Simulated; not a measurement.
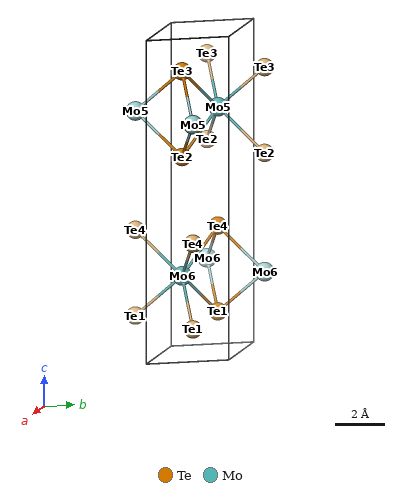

Figure 1. The input geometry of run A (ball-and-stick view of the cell of the calculation, seen slightly off an axis; neighbours outside the cell are drawn fainter; atoms are numbered from 1 in the order of the input). An atom can appear more than once, as a periodic image. Near neighbours in the periodic cell (some may lie outside the picture): Te has 3 Mo at 2.72 Å; Mo has 6 Te at 2.72 Å.

**What a change does: geometry relaxation on MoTe2**

System: MoTe2 (6 atoms in the cell).
Method of run A: DFT, r2SCAN+rVV10, plane waves, PAW, no spin polarisation.

The structure derives from a Materials Project entry. The geometry comes from this level: pbe-d3bj. Text and figures count atoms from 1; the logs count them from 0 in places.

## The input, run A
```yaml
crystal:
  lattice:
    - [3.4966286532, 0.0, 0.0]
    - [-1.7483143266, 3.0281692413, 0.0]
    - [0.0, 0.0, 13.7055897335]
  atoms:
    - { symbol: Te, position: [0.3333333333, 0.6666666667, 0.117433982] }
    - { symbol: Te, position: [0.6666666667, 0.3333333333, 0.6173870276] }
    - { symbol: Te, position: [0.6666666667, 0.3333333333, 0.882566018] }
    - { symbol: Te, position: [0.3333333333, 0.6666666667, 0.3826129724] }
    - { symbol: Mo, position: [0.3333333333, 0.6666666667, 0.7499766984] }
    - { symbol: Mo, position: [0.6666666667, 0.3333333333, 0.2500233016] }
kpoints:
  mp_grid: { grid: [12, 12, 2] }
hamiltonian:
  xc: r2scan
  dispersion: rvv10
scf:
  occupations: { method: fermi_dirac, width: 0.02 }
relax:
  f_tol: 0.005
  cell: {}
```

Launched with:
```bash
dft run input.yaml --threads 4 --pin off --max-ram 5529MiB --backend cpu --events-out ev --progress --plain --runs-dir out
```

Hardware: 4 threads of Intel Xeon (Granite Rapids), 32 GiB of memory available, shared host.

## Output, shortened to warnings, some set-up lines, iterations and results (run A)
```
Basis set: ecut = 500 eV, 3661 PW (Γ), exchange–correlation on 120×120×480 points (64 copies of the dense FFT grid, shifted against one another)
Symmetry: 12 space group operations
k-points: 38 of 288
Initial density: superposition of atomic densities (neutral atoms: chi_scale 0, normalization atom), corrected by the library's trained network
[...]
SCF iter   1: F=—  HF=-37905.249435 eV  |F-HF|=—  |Δ(HF+E_count)|=         —  Δρ=9.76e-3  dr2=2.87e-1  dr2_τ=4.25e-2  ethr=1.77e-3  ⟨swp⟩=7.7  Hψ=8383  notcnv=0  defer=2
SCF iter   2: F=—  HF=-37905.305226 eV  |F-HF|=—  |Δ(HF+E_count)|=   5.58e-2  Δρ=4.86e-3  dr2=5.16e-2  dr2_τ=1.58e-2  ethr=3.12e-4  ⟨swp⟩=2.9  Hψ=3425  notcnv=0  defer=97
SCF iter   3: F=—  HF=-37905.304512 eV  |F-HF|=—  |Δ(HF+E_count)|=   7.14e-4  Δρ=2.74e-3  dr2=4.05e-3  dr2_τ=2.52e-4  ethr=5.61e-5  ⟨swp⟩=2.5  Hψ=2627  notcnv=0  defer=59
SCF iter   4: F=—  HF=-37905.309776 eV  |F-HF|=—  |Δ(HF+E_count)|=   5.26e-3  Δρ=2.81e-4  dr2=9.90e-5  dr2_τ=9.07e-6  ethr=4.40e-6  ⟨swp⟩=2.0  Hψ=3226  notcnv=0  defer=59
SCF iter   5: F=—  HF=-37905.309781 eV  |F-HF|=—  |Δ(HF+E_count)|=   4.95e-6  Δρ=7.81e-5  dr2=7.53e-6  dr2_τ=4.15e-7  ethr=1.08e-7  ⟨swp⟩=2.8  Hψ=3843  notcnv=0  defer=59
[... 58 lines ...]
SCF iter   4: F=—  HF=-37905.386031 eV  |F-HF|=—  |Δ(HF+E_count)|=   4.97e-8  Δρ=2.88e-6  dr2=9.63e-9  dr2_τ=1.89e-9  ethr=1.18e-10  ⟨swp⟩=2.0  Hψ=2405  notcnv=0
SCF iter   5: F=—  HF=-37905.386031 eV  |F-HF|=—  |Δ(HF+E_count)|=   5.62e-9  Δρ=6.35e-7  dr2=7.23e-10  dr2_τ=5.38e-11  ethr=1.05e-11  ⟨swp⟩=2.0  Hψ=2651  notcnv=0
SCF iter   6: F=-37905.386031 eV  HF=-37905.386031 eV  |F-HF|=7.28e-12  |Δ(HF+E_count)|=  6.69e-10  Δρ=1.28e-7  dr2=3.55e-11  dr2_τ=6.01e-13  ethr=1.00e-12  ⟨swp⟩=3.4  …
SCF 7 converged in 6 iterations: F = -37905.386031 eV  dr2 = 3.55e-11
relax step   7: F+E_penalty+E_count = -37905.38603139 eV  Δ(F+E_penalty+E_count) = -2.134e-3 eV  max|allowed force component| = 2.243e-3 eV/Å  Δτ_max = 0.0000 Å  P = -0.003 …
basis re-selected at this cell: Δ(F+E_penalty+E_count) = -2.134e-3 eV, ΔP = +0.007 GPa vs the last step (what re-selecting the basis moved, of the pressure what is left beyond the Pulay correction that the steps carried, after the strain that the cell walked since its last selection, with what the …
SCF converged after 6 iterations
Free energy (F): -37905.386031 eV
Harris-Foulkes:  -37905.386031 eV  (|F-HF|=7.28e-12)
Internal energy: -37905.386031 eV  (E = F + TS)
E sigma→0 (E₀):  -37905.386031 eV
Fermi energy:    12.301653 eV
--- Per-component energies (eV) ---
  E_band       = -1263.368201
  E_kinetic    = 1604.783293
  E_local      = -7734.659845  (includes V_loc(G=0)·N_el)
  E_nonlocal   = -953.848718
  E_hartree    = 4287.649483
  E_xc         = -807.604944
  E_vxc        = -958.172656  (∫ρ·V_xc dr)
  E_paw        = -25182.256639  (= ΣΔE_a)
  E_vpaw       = -1857.730063  (= ΣTr[D̂ρ^β])
  E_aug_tail   = 0.000070  (compensation charges beyond the density's cutoff)
  E_vtau       = 60.960759  (kinetic-family band-sum trace: ∫τ·v_τ [+ j·A + Jᵃ·Aᵃ] dr)
  E_ewald      = -9120.145746
  E_core_change = 0.697015  (= ΣΔE_core)
  E_smearing   = -0.000000  (= −TS)
  E_closure    = 0.000000  (closes the sum)
  Σ components = -37905.386031   (vs F -37905.386031, Δ=0.00e0)
--- Forces (eV/Å), atoms counted from 1 ---
  atom   1  Te     0.00000000    -0.00000000     0.00224253
  atom   2  Te    -0.00000000     0.00000000     0.00199298
  atom   3  Te    -0.00000000     0.00000000    -0.00224253
  atom   4  Te     0.00000000    -0.00000000    -0.00199298
  atom   5  Mo     0.00000000    -0.00000000    -0.00004838
  atom   6  Mo    -0.00000000     0.00000000     0.00004838
  max |Σ_I F_I| component: 1.62e-17 eV/Å
--- Stress (GPa, compression-positive) ---
       -0.005008       0.000000       0.000000
       -0.000000      -0.005008      -0.000000
        0.000000      -0.000000       0.000710
  P = ⅓ Tr σ = -0.0031 GPa (-0.031 kbar)
--- Relaxed structure (6 steps of the walk, 5 accepted, 1 SCFs on fresh bases) ---
  F+E_penalty+E_count = -37905.38603139 eV   max|allowed force component| = 2.243e-3 eV/Å   (the final SCF, on the basis selected at the relaxed cell)
  cell:  # Å, volume = 154.0359 Å³
    - [3.5421311991037787, 3.337205717183667e-33, 2.122770368735243e-17]
[...]
```

For run B the input was changed thus:
```diff
-  xc: r2scan
-  dispersion: rvv10
+  xc: pbe
+  dispersion: d4
+output:
+  write_density: true
+  write_potential: true
+  elf: true
+  volumetric_format: npy
```

What does this change do to the results?

The total energies belong to different models, so their difference says nothing on which is more stable or more accurate. The volume per atom goes from 25.67 to 24.30 Å³. The functional changes from r2SCAN to PBE. The SCF takes 36 iterations over all geometry steps against 54. The default cutoff goes from 500 to 420 eV with the change. On the same kind of shared host run B took about 0.28 times as long.

## Output, shortened to warnings, some set-up lines, iterations and results (run B)
```
Basis set: ecut = 420 eV, 2835 PW (Γ), exchange–correlation on 48×48×192 points (8 copies of the dense FFT grid, shifted against one another)
Symmetry: 12 space group operations
k-points: 38 of 288
Initial density: superposition of atomic densities (neutral atoms: chi_scale 0, normalization atom), corrected by the library's trained network
[...]
SCF iter   1: F=—  HF=-37836.760534 eV  |F-HF|=—  |Δ(HF+E_count)|=         —  Δρ=4.30e-3  dr2=1.14e-2  ethr=1.77e-3  ⟨swp⟩=7.6  Hψ=8325  notcnv=0
SCF iter   2: F=—  HF=-37836.768136 eV  |F-HF|=—  |Δ(HF+E_count)|=   7.60e-3  Δρ=2.54e-3  dr2=3.70e-3  ethr=1.24e-5  ⟨swp⟩=2.0  Hψ=3444  notcnv=0  defer=96
SCF iter   3: F=—  HF=-37836.771165 eV  |F-HF|=—  |Δ(HF+E_count)|=   3.03e-3  Δρ=1.26e-3  dr2=1.43e-3  ethr=4.03e-6  ⟨swp⟩=2.0  Hψ=2736  notcnv=0  defer=96
SCF iter   4: F=—  HF=-37836.772154 eV  |F-HF|=—  |Δ(HF+E_count)|=   9.89e-4  Δρ=1.09e-4  dr2=1.30e-5  ethr=1.55e-6  ⟨swp⟩=2.0  Hψ=2692  notcnv=0  defer=96
SCF iter   5: F=—  HF=-37836.772194 eV  |F-HF|=—  |Δ(HF+E_count)|=   4.04e-5  Δρ=4.17e-5  dr2=2.56e-6  ethr=1.41e-8  ⟨swp⟩=2.4  Hψ=3426  notcnv=0  defer=96
[... 36 lines ...]
SCF iter   3: F=—  HF=-37836.772672 eV  |F-HF|=—  |Δ(HF+E_count)|=   1.94e-5  Δρ=1.74e-6  dr2=3.41e-9  ethr=4.66e-11  ⟨swp⟩=1.5  Hψ=2161  notcnv=0
SCF iter   4: F=—  HF=-37836.772672 eV  |F-HF|=—  |Δ(HF+E_count)|=   3.11e-8  Δρ=4.28e-7  dr2=4.85e-10  ethr=3.71e-12  ⟨swp⟩=2.2  Hψ=2451  notcnv=0
SCF iter   5: F=-37836.772672 eV  HF=-37836.772672 eV  |F-HF|=7.28e-11  |Δ(HF+E_count)|=  7.28e-10  Δρ=1.55e-7  dr2=5.37e-11  ethr=1.00e-12  ⟨swp⟩=5.3  Hψ=9484  notcnv=0
SCF 5 converged in 5 iterations: F = -37836.772672 eV  dr2 = 5.37e-11
relax step   5: F+E_penalty+E_count = -37836.77267249 eV  Δ(F+E_penalty+E_count) = -1.456e-4 eV  max|allowed force component| = 4.408e-3 eV/Å  Δτ_max = 0.0000 Å  P = -0.007 …
basis re-selected at this cell: Δ(F+E_penalty+E_count) = -1.456e-4 eV, ΔP = -0.000 GPa vs the last step (what re-selecting the basis moved, of the pressure what is left beyond the Pulay correction that the steps carried, after the strain that the cell walked since its last selection, with what the …
SCF converged after 5 iterations
Free energy (F): -37836.772672 eV
Harris-Foulkes:  -37836.772672 eV  (|F-HF|=7.28e-11)
Internal energy: -37836.772672 eV  (E = F + TS)
E sigma→0 (E₀):  -37836.772672 eV
Fermi energy:    13.309208 eV
--- Per-component energies (eV) ---
  E_band       = -1101.665460
  E_kinetic    = 1610.506089
  E_local      = -7000.400942  (includes V_loc(G=0)·N_el)
  E_nonlocal   = -952.625488
  E_hartree    = 3964.620467
  E_xc         = -866.567762
  E_vxc        = -878.046778  (∫ρ·V_xc dr)
  E_paw        = -25053.928405  (= ΣΔE_a)
  E_vpaw       = -1810.338722  (= ΣTr[D̂ρ^β])
  E_aug_tail   = -0.000595  (compensation charges beyond the density's cutoff)
  E_ewald      = -9534.933543
  E_disp       = -3.442494  (pairwise vdW)
  E_smearing   = -0.000000  (= −TS)
  E_closure    = 0.000000  (closes the sum)
  Σ components = -37836.772672   (vs F -37836.772672, Δ=0.00e0)
--- Forces (eV/Å), atoms counted from 1 ---
  atom   1  Te    -0.00000000     0.00000000     0.00440804
  atom   2  Te    -0.00000000    -0.00000000    -0.00184314
  atom   3  Te    -0.00000000    -0.00000000    -0.00440804
  atom   4  Te    -0.00000000     0.00000000     0.00184314
  atom   5  Mo    -0.00000000     0.00000000    -0.00156857
  atom   6  Mo    -0.00000000    -0.00000000     0.00156857
  max |Σ_I F_I| component: 2.08e-17 eV/Å
--- Stress (GPa, compression-positive) ---
       -0.005661       0.000000       0.000000
        0.000000      -0.005661       0.000000
        0.000000       0.000000      -0.010430
  P = ⅓ Tr σ = -0.0073 GPa (-0.073 kbar)
--- Relaxed structure (4 steps of the walk, 3 accepted, 1 SCFs on fresh bases) ---
  F+E_penalty+E_count = -37836.77267249 eV   max|allowed force component| = 4.408e-3 eV/Å   (the final SCF, on the basis selected at the relaxed cell)
  cell:  # Å, volume = 145.8217 Å³
    - [3.501375703999246, 0.0, 1.5552720084754955e-18]
    - [-1.750687851999623, 3.0322803078569702, -3.8881800211887503e-19]
    - [6.0961349305865475e-18, 1.7598025715952042e-18, 13.73453559344587]
  atoms:
[...]
```

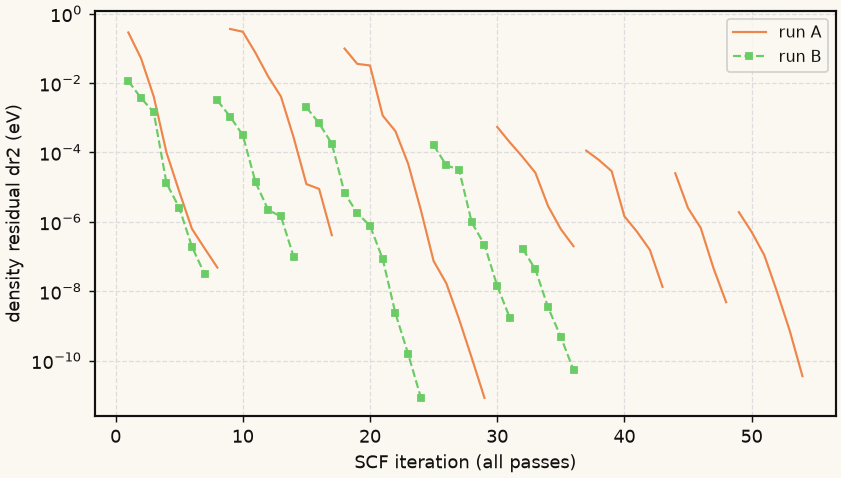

Figure 2. Convergence of the two runs: density residual dr2 against the SCF iteration. A break in a curve parts two SCF passes. Run A takes 54 iterations in all, and run B takes 36.

## The two runs side by side

```csv
quantity,run A,run B
outcome,converged,converged
free energy per atom (eV),−6317.5643,−6306.1288
pressure (GPa),0.00,−0.01
volume per atom (Å³),25.67,24.30
largest force (eV/Å),0.002,0.004
SCF iterations,54,36
irreducible k-points,38,38
gap on the mesh (eV),–,0.67
wall time (shared host),43 s,12 s
```
